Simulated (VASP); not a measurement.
Electronic-structure run of TiO2 (part 2 of 2)

The same run, continued: TiO2 (6 atoms in the cell); Kohn-Sham DFT of a periodic cell, MS2, VASP PAW PBE potentials, recommended, no spin polarisation (VASP 6.6.1); cutoff 520 eV, 6×6×9 k-mesh, fermi-dirac of 0.05 eV. The structure derives from a Materials Project entry.

Geometry of the input (Å; fractional positions):
```
4.5998  0.0000  0.0000
0.0000  4.5998  0.0000
0.0000  0.0000  2.9592
Ti 0.0000  0.0000  0.5000
Ti 0.5000  0.5000  0.0000
O  0.3043  0.3043  0.5000
O  0.1957  0.8043  0.0000
O  0.8043  0.1957  0.0000
O  0.6957  0.6957  0.5000
```

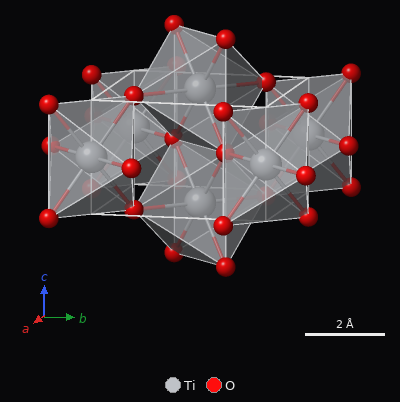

**Figure 1.** The structure (polyhedral view of the cell of the calculation, seen slightly off an axis; polyhedra are completed across the faces of the cell).

Parts of OUTCAR, continued
```
   k-points           NKPTS =     50   k-points in BZ     NKDIM =     50   number of bands    NBANDS=     33
   number of dos      NEDOS =    301   number of ions     NIONS =      6
   total plane-waves  NPLWV =  31104
   dimension x,y,z NGX =    36 NGY =   36 NGZ =   24
   dimension x,y,z NGXF=    72 NGYF=   72 NGZF=   48
   ions per type =               2   4
   NGX,Y,Z   is equivalent  to a cutoff of  13.01, 13.01, 13.48 a.u.
   NGXF,Y,Z  is equivalent  to a cutoff of  26.02, 26.02, 26.97 a.u.
 SYSTEM =  TiO2
   PREC   = accura    normal or accurate (medium, high low for compatibility)
   ISTART =      0    job   : 0-new  1-cont  2-samecut
   ICHARG =      2    charge: 1-file 2-atom 10-const
   ISPIN  =      1    spin polarized calculation?
   LNONCOLLINEAR =      F non collinear calculations
   LSORBIT =      F    spin-orbit coupling
   LASPH  =      T    aspherical Exc in radial PAW
   ENCUT  =  520.0 eV  38.22 Ry    6.18 a.u.   8.55  8.55  5.50*2*pi/ulx,y,z
   NELM   =     80;   NELMIN=  2; NELMDL= -5     # of ELM steps
   EDIFF  = 0.1E-06   stopping-criterion for ELM
   LREAL  =      F    real-space projection
   EDIFFG = 0.1E-05   stopping-criterion for IOM
   NSW    =      0    number of steps for IOM
   IBRION =     -1    ionic relax: 0-MD 1-quasi-New 2-CG
   NFREE  =      0    steps in history (QN), initial steepest desc. (CG)
   ISIF   =      2    stress and relaxation
   ISYM   =      2    0-nonsym 1-usesym 2-fastsym
   POTIM  = 0.5000    time-step for ionic-motion
   TEBEG  =    0.0;   TEEND  =   0.0 temperature during run
   PSTRESS=    0.0 pullay stress
   NELECT =      48.0000    total number of electrons
   NUPDOWN=      -1.0000    fix difference up-down
   EMIN   =  10.00;   EMAX   =-10.00  energy-range for DOS
   EFERMI =   0.00;   METHOD = LEGACY
   ISMEAR =    -1;   SIGMA  =   0.05  broadening in eV -4-tet -1-fermi 0-gaus
   EFERMI_NEDOS =   21; number of points for ismear=-14 and -15
   IALGO  =     38    algorithm
   IMIX   =      4    mixing-type and parameters
     AMIX     =   0.40;   BMIX     =  1.00
     AMIX_MAG =   1.60;   BMIX_MAG =  1.00
  volume/ion in A,a.u.               =      10.44        70.42
  Fermi-wavevector in a.u.,A,eV,Ry     =   1.498309  2.831394 30.544140  2.244931
  Thomas-Fermi vector in A             =   2.610085
   LORBIT       =      0    0 simple, 1 ext, 2 COOP (PROOUT), +10 PAW based schemes
   METAGGA = MS2    functional components
   LHFCALC =     F    Hartree Fock is set to
   AEXX    =    0.0000 exact exchange contribution
   IVDW    =     0    specifies the selected vdW correction
   LEPSILON=     F    determine dielectric tensor
   LRPA    =     F    only Hartree local field effects (RPA)
 non-spin polarized calculation
  energy-cutoff  :      520.00
  volume of cell :       62.61
 maximum number of plane-waves:      1720
 NGX is ok and might be reduce to    36
   NGX = 17   NGY = 17   NGZ = 11

 number of electron      48.0000020 magnetization

 Free energy of the ion-electron system (eV)
  ---------------------------------------------------
  ext. energy  EPLUGINS =         0.00000000
  ---------------------------------------------------
  free energy    TOTEN  =       -72.84190927 eV

  energy without entropy =      -72.84190927  energy(sigma->0) =      -72.84190927

 E-fermi :   5.8099     XC(G=0): -12.0418     alpha+bet :-13.7570

 val. band max:        4.6872438449   @ k =   0.0000   0.0000   0.0000
 cond. band min:       6.8925315485   @ k =   0.0000   0.0000   0.0000
 fundamental gap:      2.2052877036
 Fermi energy:         5.8098612747

 k-point     1 :       0.0000    0.0000    0.0000
  band No.  band energies     occupation
      1     -54.7868      2.00000
      2     -54.7708      2.00000
      3     -29.6671      2.00000
      4     -29.6671      2.00000
      5     -29.4981      2.00000
      6     -29.4981      2.00000
      7     -29.4805      2.00000
      8     -29.4481      2.00000
      9     -14.7950      2.00000
     10     -13.6989      2.00000
     11     -12.9881      2.00000
     12     -12.9881      2.00000
     13      -1.2009      2.00000
     14      -0.7586      2.00000
     15      -0.2859      2.00000
     16       0.7756      2.00000
     17       0.7756      2.00000
     18       2.0231      2.00000
     19       2.0231      2.00000
     20       2.5832      2.00000
     21       3.8929      2.00000
     22       4.1824      2.00000
     23       4.1824      2.00000
     24       4.6872      2.00000
     25       6.8925      0.00000
     26       7.1651      0.00000
     27       7.4445      0.00000
     28       7.5437      0.00000
     29       7.5437      0.00000
     30       9.2803      0.00000
     31       9.6539      0.00000
     32      11.5218      0.00000
     33      11.5218      0.00000

 k-point     2 :       0.1667    0.0000    0.0000
  band No.  band energies     occupation
      1     -54.7858      2.00000
      2     -54.7719      2.00000
      3     -29.6576      2.00000
      4     -29.6568      2.00000
      5     -29.5095      2.00000
      6     -29.5086      2.00000
      7     -29.4783      2.00000
      8     -29.4503      2.00000
      9     -14.7012      2.00000
     10     -13.7010      2.00000
     11     -13.0781      2.00000
     12     -13.0241      2.00000
     13      -1.0217      2.00000
     14      -0.6476      2.00000
     15      -0.1077      2.00000
     16       0.7859      2.00000
     17       0.7937      2.00000
     18       1.8573      2.00000
     19       1.9796      2.00000
     20       2.6045      2.00000
     21       3.6949      2.00000
     22       3.7223      2.00000
     23       3.9683      2.00000
     24       4.5787      2.00000
     25       7.0379      0.00000
     26       7.3619      0.00000
     27       7.6398      0.00000
     28       7.6537      0.00000
     29       7.6952      0.00000
     30       9.4577      0.00000
     31       9.5375      0.00000
     32      11.4208      0.00000
     33      11.4423      0.00000

 k-point     3 :       0.3333    0.0000    0.0000
  band No.  band energies     occupation
      1     -54.7828      2.00000
      2     -54.7748      2.00000
      3     -29.6319      2.00000
      4     -29.6297      2.00000
      5     -29.5387      2.00000
      6     -29.5363      2.00000
      7     -29.4724      2.00000
      8     -29.4562      2.00000
      9     -14.4416      2.00000
     10     -13.7901      2.00000
     11     -13.2241      2.00000
     12     -13.1151      2.00000
     13      -0.6264      2.00000
     14      -0.4023      2.00000
     15       0.4679      2.00000
     16       0.8111      2.00000
     17       0.8252      2.00000
     18       1.5355      2.00000
     19       1.7630      2.00000
     20       2.6250      2.00000
     21       2.7095      2.00000
     22       3.3411      2.00000
     23       3.7549      2.00000
     24       4.2650      2.00000
     25       7.3268      0.00000
     26       7.5829      0.00000
     27       7.9026      0.00000
     28       7.9747      0.00000
     29       8.0833      0.00000
     30       9.1158      0.00000
     31      10.1331      0.00000
     32      11.2170      0.00000
     33      11.2589      0.00000

 k-point     4 :       0.5000    0.0000    0.0000
  band No.  band energies     occupation
      1     -54.7788      2.00000
      2     -54.7788      2.00000
      3     -29.6076      2.00000
      4     -29.6076      2.00000
      5     -29.5617      2.00000
      6     -29.5617      2.00000
      7     -29.4643      2.00000
      8     -29.4643      2.00000
      9     -14.0878      2.00000
     10     -14.0878      2.00000
     11     -13.2140      2.00000
     12     -13.2140      2.00000
     13      -0.3312      2.00000
     14      -0.3312      2.00000
     15       0.8321      2.00000
     16       0.8321      2.00000
     17       1.3917      2.00000
     18       1.3917      2.00000
     19       1.5222      2.00000
     20       1.5222      2.00000
     21       2.9608      2.00000
     22       2.9608      2.00000
     23       3.9088      2.00000
     24       3.9088      2.00000
     25       7.5521      0.00000
     26       7.5521      0.00000
     27       8.0748      0.00000
     28       8.0748      0.00000
     29       8.6096      0.00000
     30       8.6096      0.00000
     31      11.0208      0.00000
     32      11.0208      0.00000
     33      11.1330      0.00000

 k-point     5 :       0.1667    0.1667    0.0000
  band No.  band energies     occupation
      1     -54.7848      2.00000
      2     -54.7728      2.00000
      3     -29.6700      2.00000
      4     -29.6284      2.00000
      5     -29.5394      2.00000
      6     -29.4963      2.00000
      7     -29.4764      2.00000
      8     -29.4521      2.00000
      9     -14.6229      2.00000
     10     -13.7165      2.00000
     11     -13.1690      2.00000
     12     -13.0176      2.00000
     13      -1.0191      2.00000
     14      -0.4382      2.00000
     15       0.0500      2.00000
     16       0.7580      2.00000
     17       0.8283      2.00000
     18       1.6283      2.00000
     19       2.0910      2.00000
     20       2.6386      2.00000
     21       3.3431      2.00000
     22       3.6251      2.00000
     23       3.8576      2.00000
     24       4.4910      2.00000
     25       6.9613      0.00000
     26       7.5275      0.00000
     27       7.5488      0.00000
     28       7.8235      0.00000
     29       7.9400      0.00000
     30       9.4045      0.00000
     31       9.6448      0.00000
     32      11.2382      0.00000
     33      11.5189      0.00000

 [... the levels of 18 k-points are left out ...]

 k-point    24 :       0.5000    0.0000    0.2222
  band No.  band energies     occupation
      1     -54.7637      2.00000
      2     -54.7637      2.00000
      3     -29.6693      2.00000
      4     -29.6693      2.00000
      5     -29.5598      2.00000
      6     -29.5598      2.00000
      7     -29.5300      2.00000
      8     -29.5300      2.00000
      9     -13.7939      2.00000
     10     -13.7939      2.00000
     11     -13.3369      2.00000
     12     -13.3369      2.00000
     13       0.1503      2.00000
     14       0.1503      2.00000
     15       0.4194      2.00000
     16       0.4194      2.00000
     17       1.0653      2.00000
     18       1.0653      2.00000
     19       1.8680      2.00000
     20       1.8680      2.00000
     21       2.5731      2.00000
     22       2.5731      2.00000
     23       3.8684      2.00000
     24       3.8684      2.00000
     25       7.6603      0.00000
     26       7.6603      0.00000
     27       8.1951      0.00000
     28       8.1951      0.00000
     29       8.6678      0.00000
     30       8.6678      0.00000
     31      10.1062      0.00000
     32      10.1062      0.00000
     33      11.4805      0.00000

 [... further k-points ...]

------------------------ aborting loop because EDIFF is reached ----------------------------------------

  FORCE on cell =-STRESS in cart. coord.  units (eV):
  Direction    XX          YY          ZZ          XY          YZ          ZX
  --------------------------------------------------------------------------------------
  -------------------------------------------------------------------------------------
  Total        0.3605988      0.3605988      0.5235581      0.0000000      0.0000000      0.0000000
  in kB        9.2272773      9.2272773     13.3972055      0.0000000      0.0000000      0.0000000
  external PRESSURE =      10.6172534 kB  Pullay stress =       0.0000000 kB

 VOLUME and BASIS-vectors are now :
 -----------------------------------------------------------------------------
  energy-cutoff  :      520.00
  volume of cell :       62.61
      direct lattice vectors                 reciprocal lattice vectors
     4.599837324  0.000000000  0.000000000     0.217398993  0.000000000  0.000000000
     0.000000000  4.599837324  0.000000000     0.000000000  0.217398993  0.000000000
     0.000000000  0.000000000  2.959213560     0.000000000  0.000000000  0.337927622

 POSITION                                       TOTAL-FORCE (eV/Angst)
 -----------------------------------------------------------------------------------
      0.00000      0.00000      1.47961         0.000000      0.000000     -0.000000
      2.29992      2.29992      0.00000         0.000000      0.000000     -0.000000
      1.39983      1.39983      1.47961        -0.013820     -0.013820     -0.000000
      0.90009      3.69975      0.00000         0.013820     -0.013820     -0.000000
      3.69975      0.90009      0.00000        -0.013820      0.013820      0.000000
      3.20001      3.20001      1.47961         0.013820      0.013820      0.000000
 -----------------------------------------------------------------------------------
    total drift:                                0.000000      0.000000      0.000000

  FREE ENERGIE OF THE ION-ELECTRON SYSTEM (eV)
  ---------------------------------------------------
  free  energy   TOTEN  =       -72.8419092665 eV

  energy  without entropy=      -72.8419092664  energy(sigma->0) =      -72.84190927
```

CONTCAR
```
TiO2
   1.00000000000000
     4.5998373239000001    0.0000000000000000    0.0000000000000000
     0.0000000000000000    4.5998373239000001    0.0000000000000000
     0.0000000000000000    0.0000000000000000    2.9592135599999998
  Ti              O
     2     4
Direct
     0.0000000000000000    0.0000000000000000    0.5000000000000000
     0.5000000000000000    0.5000000000000000    0.0000000000000000
     0.3043213199999997    0.3043213199999997    0.5000000000000000
     0.1956786800000003    0.8043213199999997    0.0000000000000000
     0.8043213199999997    0.1956786800000003    0.0000000000000000
     0.6956786800000003    0.6956786800000003    0.5000000000000000

  0.00000000E+00  0.00000000E+00  0.00000000E+00
  0.00000000E+00  0.00000000E+00  0.00000000E+00
  0.00000000E+00  0.00000000E+00  0.00000000E+00
  0.00000000E+00  0.00000000E+00  0.00000000E+00
  0.00000000E+00  0.00000000E+00  0.00000000E+00
  0.00000000E+00  0.00000000E+00  0.00000000E+00
```

Command: `mpirun -np 1 vasp_std > vasp.out`.
